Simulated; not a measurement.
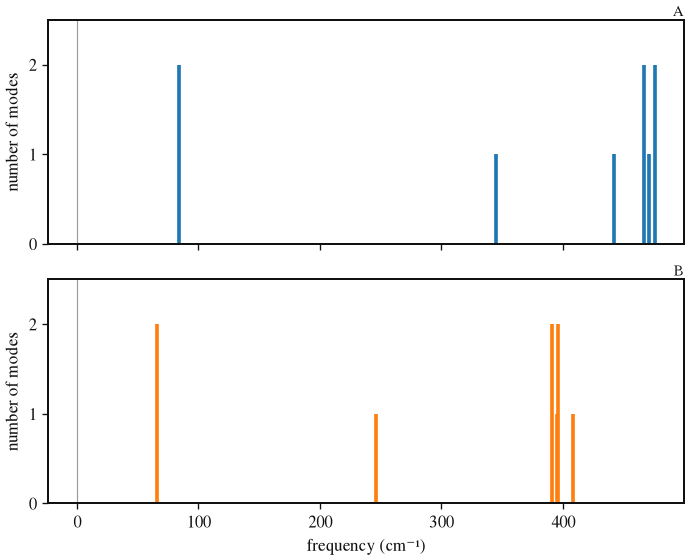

The figure compares two calculations of the zone-centre optical phonon frequencies (the three acoustic modes are left out). The first is for GaP, space group P6_3mc (No. 186).

Cell as given: a = 3.712 Å, b = 3.712 Å, c = 6.135 Å, α = 90.00°, β = 90.00°, γ = 120.00°; 4 atoms.

Method: harmonic phonon frequencies at the zone centre with atoms at rest in the given cell, without the long-range term of polar modes, the three translations left out, imaginary frequencies are negative; plane waves with PAW datasets, Γ-centred k mesh. Level: LDA, no spin polarisation.

```tsv
setting	value
wave cutoff	420 eV
k mesh	12×12×6
occupations	fixed
pressure	7 GPa
phonon method	linear response
```

In the second, Ga is replaced by Al on all its sites, which gives AlP in the same structure (cell of 18.74 Å³/atom against 18.30).

Question: Which of A and B is the second calculation, and what did the change do?

Answer: A. The highest mode rises from 408.6 to 475.7 cm⁻¹ (+16 %) and the lowest optical mode rises from 66.3 to 83.9 cm⁻¹ (+27 %).

For GaP, limits of the calculation: response not fully shown to be converged on the k mesh.

Cost: of two timed runs behind this (LDA phonon), the shorter took 5.4 min of wall time and the longer 9.2 min, on one thread of AMD EPYC 7571 or Intel Xeon Platinum 8488C (Sapphire Rapids). Launch command: `dft run input.yaml --threads 1 --pin off --max-ram 3072MiB --backend cpu --events-out ev --progress --plain --runs-dir out`. The hosts were shared with other jobs. The program was a development build.
